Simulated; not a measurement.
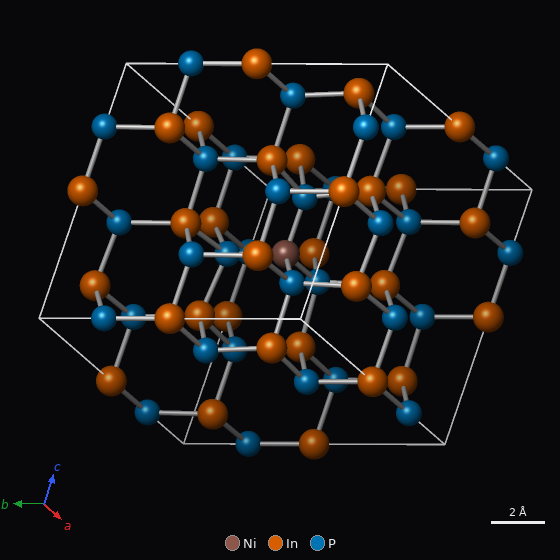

Shown here is a ball-and-stick view of the crystal, taken from a general direction. The supercell is drawn as a box. The host is InP, in a cell of 32 sites, and the cell carries a charge of -1.

### Spot the defect.

Nickel on an indium site (a substitutional impurity). It is bonded to four P in a tetrahedral arrangement at about 2.3 Å.

Computational set-up: unnamed code, DFT PBE, scalar-relativistic, plane waves, PAW, a kinetic-energy cutoff of 420 eV, 2×2×2 k-mesh, Gaussian smearing of 0.02 eV, collinear spins.

### Is a magnetic moment found?

Yes, a net moment of 2.0 μB per cell in this solution.

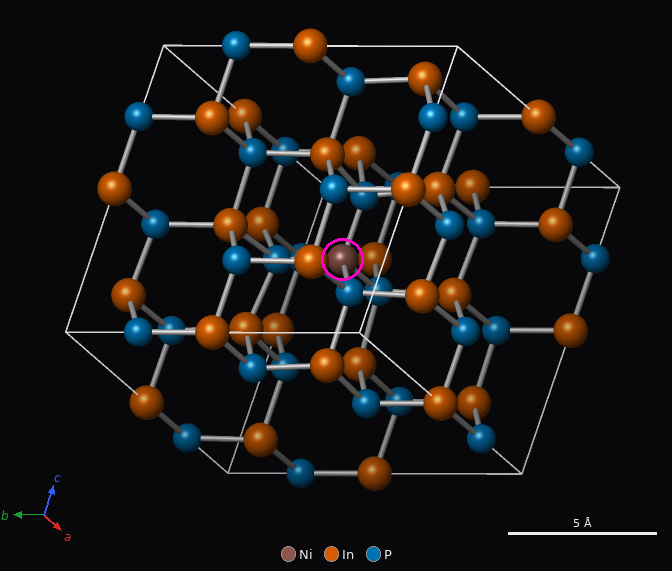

The same cell with a ring at the defect's site.

The atoms were relaxed in the host's cell with DFT PBE, scalar-relativistic, plane waves, PAW.

Run time: the PBE relaxation behind this (32 atoms in its input) needed 48 s (wall time) on 4 threads (processor not recorded). Launch command: `dft run input.yaml --threads 4 --pin off --max-ram 6144MiB --backend cpu --events-out ev --progress --plain --runs-dir out`. The program was a development build.
